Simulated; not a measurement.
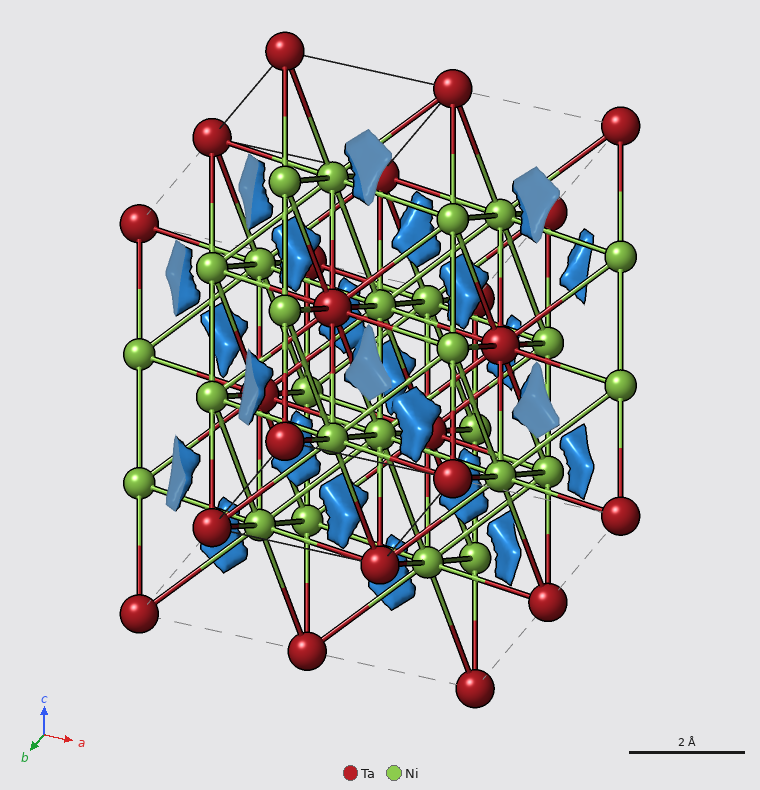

The blue surface encloses the points that the centre of a probe sphere of radius 0.25 Å can occupy in TaNi2 (I4/mmm), computed on a grid of about 0.13 Å (2×2×1 cells shown, view from a free direction; pale faces close the region where the box cuts it).

The atoms' radii are covalent radii (Cordero): Ta 1.70 Å, Ni 1.24 Å.

Source of the atomic positions: coordinates from a relaxation at fixed volume with the program, DFT PBE, scalar-relativistic, plane waves, PAW.

```
CELL_PARAMETERS angstrom
3.20774 0.00000 0.00000
0.00000 3.20774 0.00000
0.00000 0.00000 7.96947
ATOMIC_POSITIONS crystal
Ta 0.00000 0.00000 0.00000
Ni 0.00000 0.00000 0.33477
Ni 0.50000 0.50000 0.16523
Ta 0.50000 0.50000 0.50000
Ni 0.50000 0.50000 0.83477
Ni 0.00000 0.00000 0.66523
```

Question: Describe the connectivity of the accessible space.

Answer: They are isolated pockets that do not connect across cells.

Question: What share of the cell can the probe's centre reach?

Answer: About 1.9 % of the volume (1.5 Å³ of 82.0 Å³).

Question: Give the largest included and the largest free sphere.

Answer: The largest sphere that fits anywhere has a diameter of 1.00 Å; the largest that can travel through the crystal, about 0.3 Å.

Question: How does the connectivity change as the probe shrinks?

Answer: Below a radius of about 0.15 Å the space forms a two-dimensional network in layers parallel to (001). Below a radius of about 0.07 Å the space forms a three-dimensional network. These are grid estimates, good to about 0.05 Å.

Cost: the PBE fixed-volume relaxation behind this (3 atoms in its input) took 45 s of wall time on one thread of AMD EPYC 9R45 (Zen 5). Launch command: `dft run input.yaml --threads 1 --pin off --max-ram 2560MiB --backend cpu --events-out ev --progress --plain --runs-dir out`. The host was shared with other jobs. The program was a development build.
